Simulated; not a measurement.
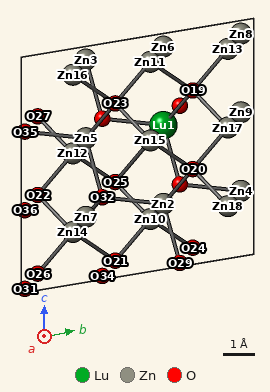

This is the input geometry for a relaxation of a defect cell of composition LuZn₁₇O₁₈. The picture is a ball-and-stick view of the cell of the calculation, seen along the a axis.

The calculation used DFT PBE, scalar-relativistic, plane waves, PAW.

(plane-wave cutoff 420 eV; k-point mesh 2 × 2 × 2; occupations gaussian; smearing width 0.02 eV; mesh shifted by (0.5, 0.5, 0.5); collinear spin; atoms relaxed in a fixed cell; force threshold 0.03 eV/Å; at most 40 steps)

```
CELL_PARAMETERS angstrom
0.00000 5.68007 5.29318
-4.91908 -2.84003 5.29318
4.91908 -2.84003 5.29318
ATOMIC_POSITIONS crystal
Lu 0.27798 0.61131 0.61131
Zn 0.61131 0.61131 0.27798
Zn 0.27798 0.27798 0.94465
Zn 0.27798 0.94465 0.27798
Zn 0.61131 0.27798 0.61131
Zn 0.94465 0.61131 0.94465
Zn 0.94465 0.27798 0.27798
Zn 0.61131 0.94465 0.94465
Zn 0.94465 0.94465 0.61131
Zn 0.22242 0.55576 0.22242
Zn 0.55576 0.55576 0.88909
Zn 0.22242 0.22242 0.55576
Zn 0.22242 0.88909 0.88909
Zn 0.55576 0.22242 0.22242
Zn 0.88909 0.55576 0.55576
Zn 0.88909 0.22242 0.88909
Zn 0.55576 0.88909 0.55576
Zn 0.88909 0.88909 0.22242
O 0.40435 0.73768 0.73768
O 0.73768 0.73768 0.40435
O 0.40435 0.40435 0.07101
O 0.40435 0.07101 0.40435
O 0.73768 0.40435 0.73768
O 0.07101 0.73768 0.07101
O 0.07101 0.40435 0.40435
O 0.73768 0.07101 0.07101
O 0.07101 0.07101 0.73768
O 0.34879 0.68212 0.34879
O 0.68212 0.68212 0.01546
O 0.34879 0.34879 0.68212
O 0.34879 0.01546 0.01546
O 0.68212 0.34879 0.34879
O 0.01546 0.68212 0.68212
O 0.01546 0.34879 0.01546
O 0.68212 0.01546 0.68212
O 0.01546 0.01546 0.34879
```

Predict the outcome.

After 4 geometry steps the energy has fallen by 0.537 eV per cell of the calculation. The largest force component goes from 1.6 to 0.0043 eV/Å. The largest moves, 0.12 Å, are those of O28, O30 and O33. O30 goes roughly along [1 −3 1]. By element the largest moves are O 0.12 Å, Zn 0.09 Å, Lu 0.07 Å. The lattice vectors keep their values. Near-neighbour distances that change, for instance: Lu1–O25 3.287 → 3.130 Å, Lu1–O19 2.007 → 2.106 Å, Lu1–O28 1.999 → 2.094 Å, Zn7–O25 2.007 → 2.048 Å. Bond angles that change, for instance: Zn7–O25–Zn10 108.7° → 103.9°, O20–Zn15–O23 110.3° → 114.3°, O30–Zn5–O35 110.3° → 106.4°.

After the run, drawn alike:

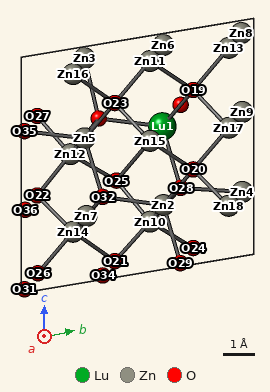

Limits of the set-up: the k-point mesh may be coarse for a cell with partly filled bands; the periodic images lie only 7.8 Å apart, so the values are limited by the cell's size.

The PBE relaxation behind this (36 atoms in its input) took 93 s of wall time on 8 threads of Arm Neoverse V1, with a peak memory of 2.1 GiB. Launch command: `dft run input.yaml --threads 8 --pin off --max-ram 16384MiB --backend cpu --events-out ev --progress --plain --runs-dir out`. The host was shared, and the program was a development build.
